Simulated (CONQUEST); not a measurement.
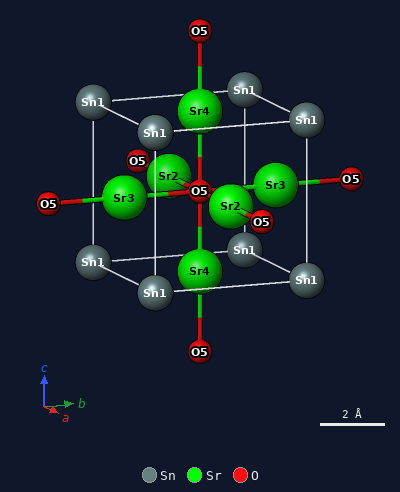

**Figure 1.** The structure (ball-and-stick view of the cell of the calculation, seen slightly off an axis; bonded neighbours outside the cell are drawn too; atoms are numbered from 1 in the order of the input).

Band-structure run, with input and output: Sr3SnO

- system: Sr3SnO (5 atoms in the cell)
- method: Kohn-Sham DFT of a periodic cell, SOGGA, PseudoDojo NC LDA, no spin polarisation (CONQUEST 1.3)

The structure derives from an entry of the Crystallography Open Database.

Log:
```
Simulation cell dimensions:     5.1200 A  x     5.1200 A  x     5.1200 A

      Atomic coordinates (A )
         Atom         X         Y         Z  Species
            1    0.0000    0.0000    0.0000        1
            2    0.0000    4.8377    4.8377        2
            3    4.8377    0.0000    4.8377        2
            4    4.8377    4.8377    0.0000        2
            5    4.8377    4.8377    4.8377        3
    Using
        This calculation includes non-local pseudopotentials,
         with a maximum core radius of     10.09830799

    Job title: Sr3SnO
    Job to be run: static calculation

    Ground state search:
      Support functions represented with PAO basis
      1:1 PAO to SF mapping
      Non-spin-polarised electrons
      Solving for the K matrix using diagonalisation
      Using Fermi-Dirac smearing

    Integration grid size:     48 x   48 x   48

    Integration grid spacing:  0.107 A  x 0.107 A  x 0.107 A

    Number of species:  3
    --------------------------------------------------------
    |   #  mass (au)  Charge (e)  SF Rad (A )  NSF  Label  |
    --------------------------------------------------------
    |   1    118.710      14.000        4.160    9  Sn     |
    |   2     87.620      10.000        5.547    5  Sr     |
    |   3     16.000       6.000        2.773    4  O      |
    --------------------------------------------------------

    LibXC version:  6. 2. 2
    Using the GGA functional Second-order generalized gradient approximation
    Using the GGA functional Perdew, Burke & Ernzerhof

           radial cut-off to be used is taken to be max PAO cut-off radius for this species:    7.493784

           greatest ang. mom. for making density from PAOs:  2

           radial cut-off to be used is taken to be max PAO cut-off radius for this species:   10.098308

           greatest ang. mom. for making density from PAOs:  1

           radial cut-off to be used is taken to be max PAO cut-off radius for this species:    4.856058

           greatest ang. mom. for making density from PAOs:  1
    Minimum blocs/proc is     1728. Maximum blocs/proc is     1728
    set_atom_dens: In set_atomic_density, electrons :      50.000000000000
 matrix_size & matrix_size_padH =           28          28

    Screened ion int: energy:    -141.927578942808 Ha

          Harris-Foulkes Energy            :      -197.366675286564970 Ha
          GroundState Energy (E-(1/2)TS)   :      -197.366833135750397 Ha
          Free Energy (E-TS)               :      -197.366990984935853 Ha
          DFT Total Energy                 :      -197.442564737064401 Ha
          Total number of electrons        :        50.000065855063724
      | Number of electrons      =        50.000066
      |* band energy as 2Tr[K.H] =       -37.803332714799737 Ha
      |  screened ion-ion energy =      -141.927578942807543 Ha
      |  Ha correction           =        -2.674920873884115 Ha
      |  XC correction           =       -14.960842755073569 Ha
      | GS Energy as E-(1/2)TS   =      -197.366833135750397 Ha
      | Free Energy as E-TS      =      -197.366990984935853 Ha
      |* Harris-Foulkes energy   =      -197.366675286564970 Ha
      |* DFT total energy        =      -197.442564737064401 Ha
      |  estimated accuracy      =         0.075889450499432 Ha
    get_E_and_F: Change in energy during last step of electronic optimisation:  0.00000E+00

    BIBLIOGRAPHY: Please consider citing the following references in the conquest.bib file

    CONQUEST:         Bowler2002pt, Miyazaki2004, Nakata2020
    Basis:            Bowler2019
    DM:               Bowler:2006xr
    Pseudopotentials: Hamann2013, Bowler2019
    XC references from LibXC:
      J. P. Perdew, K. Burke, and M. Ernzerhof.,  Phys. Rev. Lett. 77, 3865 (1996)

    Warnings written to file Conquest_warnings; please check
```

File coords.dat:
```
    5.1200000000     0.0000000000     0.0000000000
    0.0000000000     5.1200000000     0.0000000000
    0.0000000000     0.0000000000     5.1200000000
5
  0.0000000000   0.0000000000   0.0000000000 1 T T T
  0.0000000000   0.5000000000   0.5000000000 2 T T T
  0.5000000000   0.0000000000   0.5000000000 2 T T T
  0.5000000000   0.5000000000   0.0000000000 2 T T T
  0.5000000000   0.5000000000   0.5000000000 3 T T T
```

This output came from the following input.

The input:
```
IO.Title Sr3SnO
IO.Coordinates coords.dat
IO.FractionalAtomicCoords T
IO.Iprint 2
IO.Iprint_init 1
General.NumberOfSpecies 3
General.PseudopotentialType hamann
General.DistanceUnits A
General.FunctionalType -150130
General.DifferentFunctional T
AtomMove.TypeOfRun static
AtomMove.FullStress T
Grid.GridCutoff 100
DM.SolutionMethod diagon
Diag.MPMesh F
Diag.kT 0.00099223
minE.SCTolerance 1e-6
SC.MaxIters 100
minE.SelfConsistent F
General.LoadRho T
Diag.KspaceLines T
Diag.NumKptLines 6
Diag.NumKpts 6
IO.writeDOS T
%block ChemicalSpeciesLabel
1 118.710 Sn
2 87.620 Sr
3 16.000 O
%endblock
%block Diag.KpointLines
0.000000 0.000000 0.000000
0.000000 0.500000 0.000000
0.000000 0.500000 0.000000
0.500000 0.500000 0.000000
0.500000 0.500000 0.000000
0.000000 0.000000 0.000000
0.000000 0.000000 0.000000
0.500000 0.500000 0.500000
0.500000 0.500000 0.500000
0.000000 0.500000 0.000000
0.500000 0.500000 0.000000
0.500000 0.500000 0.500000
%endblock
```

Command:
```bash
Conquest (self-consistent run, then this one in the same folder)
```

Summary:

```tsv
quantity	value
outcome	converged
space group (tolerance 0.01 Å)	Pm-3m (221)
electrons treated	50
Fermi energy of the self-consistent step	−2.832 eV
gap on the band path	0.00 eV
hardware	1 thread of Intel Xeon (Sapphire Rapids), 16 GiB of memory available, shared host
wall time	4 s
peak memory	0.28 GiB
```

Further notes kept with the run: read_and_write: Functional in input file differs to pseudopotential but proceeding: -150130 -1012. Points of doubt noted for this run: output prints bohr positions as angstrom; potential of other functional; small atomic basis.
